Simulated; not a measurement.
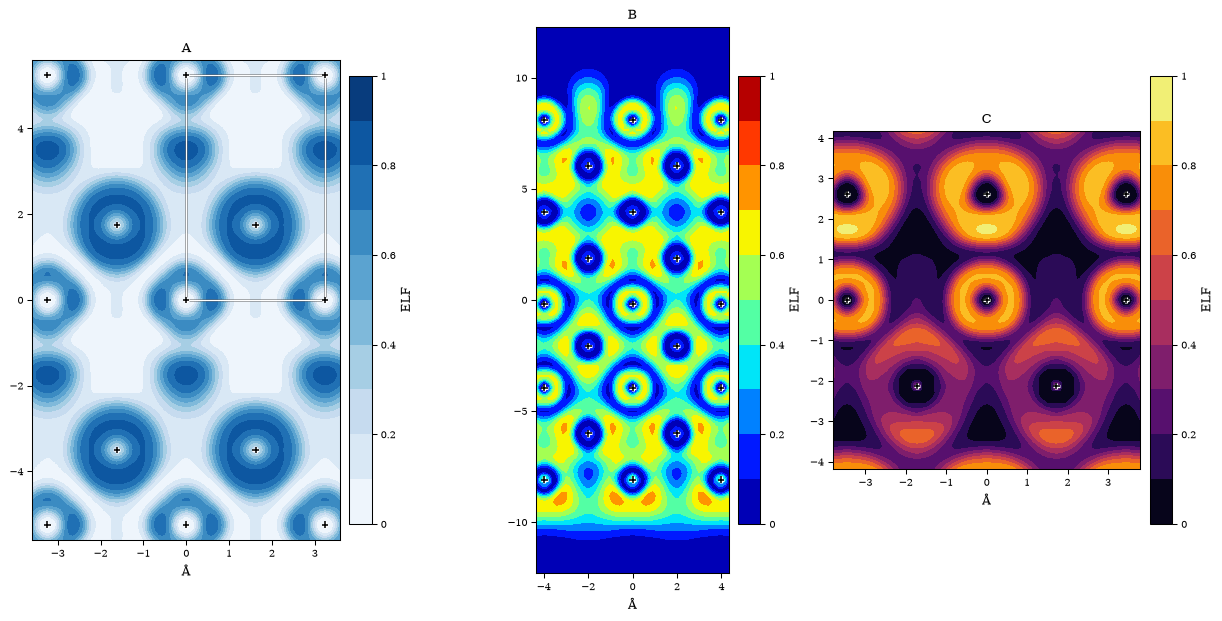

The ELF of 3 systems, each on a plane through atoms (crosses mark nuclei in the plane).

The calculation used DFT PBEsol, scalar-relativistic, plane waves, PAW.

System 1: ZrGeS, the (100) plane of the conventional cell. Space group P4/nmm; changed on purpose from its base cell (volume × 0.88, shape and atoms relaxed); computed pressure about 22 GPa in this cell.

System 2: TiAl$_{2}$ (slab), the (100) plane of the calculation cell, a cut from vacuum to vacuum. Changed on purpose from its base cell (repeats removed: -1); not relaxed (largest force 0.8 eV/Å); computed without spin polarisation.

```cif
data_structure
_symmetry_space_group_name_H-M 'P 1'
_symmetry_Int_Tables_number 1
_cell_length_a 3.9007
_cell_length_b 3.9724
_cell_length_c 31.1960
_cell_angle_alpha 90.000
_cell_angle_beta 90.000
_cell_angle_gamma 90.000
_cell_volume 483.39
loop_
_atom_site_label
_atom_site_type_symbol
_atom_site_fract_x
_atom_site_fract_y
_atom_site_fract_z
_atom_site_occupancy
Al1 Al 0.50000 0.00000 0.24042 1
Al2 Al 0.00000 0.50000 0.24042 1
Ti1 Ti 0.00000 0.00000 0.30077 1
Al3 Al 0.50000 0.50000 0.30722 1
Al4 Al 0.00000 0.50000 0.36679 1
Ti2 Ti 0.50000 0.00000 0.37323 1
Al5 Al 0.00000 0.00000 0.43359 1
Al6 Al 0.50000 0.50000 0.43359 1
Ti3 Ti 0.50000 0.00000 0.49395 1
Al7 Al 0.00000 0.50000 0.50039 1
Al8 Al 0.50000 0.50000 0.55996 1
Ti4 Ti 0.00000 0.00000 0.56641 1
Al9 Al 0.50000 0.00000 0.62677 1
Al10 Al 0.00000 0.50000 0.62677 1
Ti5 Ti 0.00000 0.00000 0.68712 1
Al11 Al 0.50000 0.50000 0.69357 1
Al12 Al 0.00000 0.50000 0.75314 1
Ti6 Ti 0.50000 0.00000 0.75958 1
```

System 3: TiO, the (110) plane of the conventional cell. Space group P-6m2; computed pressure about −40 GPa in this cell; computed without spin polarisation.

Question: Match each panel to its system.

Answer: Panel A is system 3, TiO: the plane holds Ti and O. Ti–O (2.38 Å): the ELF peaks at about 0.85 in the valence shell of O, 0.6 Å from its nucleus, and is about 0.10 at the midpoint: no shared electron pair shows on this line. Panel B is system 2, TiAl$_{2}$: the plane holds Al and Ti. Ti–Al (2.74 Å): the ELF is about 0.30 at the midpoint. Panel C is system 1, ZrGeS: the plane holds Zr, Ge and S. Zr–Ge (2.74 Å): the ELF is about 0.40 at the midpoint.

Wall times: PBEsol fixed-volume relaxation (6 atoms), 43 s on 2 threads; PBEsol single point (2 runs, 2 to 18 atoms), 8.2 s to 1.8 min each on one thread. They ran on Intel Xeon Platinum 8488C (Sapphire Rapids). Launch command of the longest: `dft run input.yaml --threads 1 --pin off --max-ram 2560MiB --backend cpu --events-out ev --progress --plain --runs-dir out`. The times give a sense of scale, and aren't a controlled comparison. The hosts were shared, and the program was a development build.
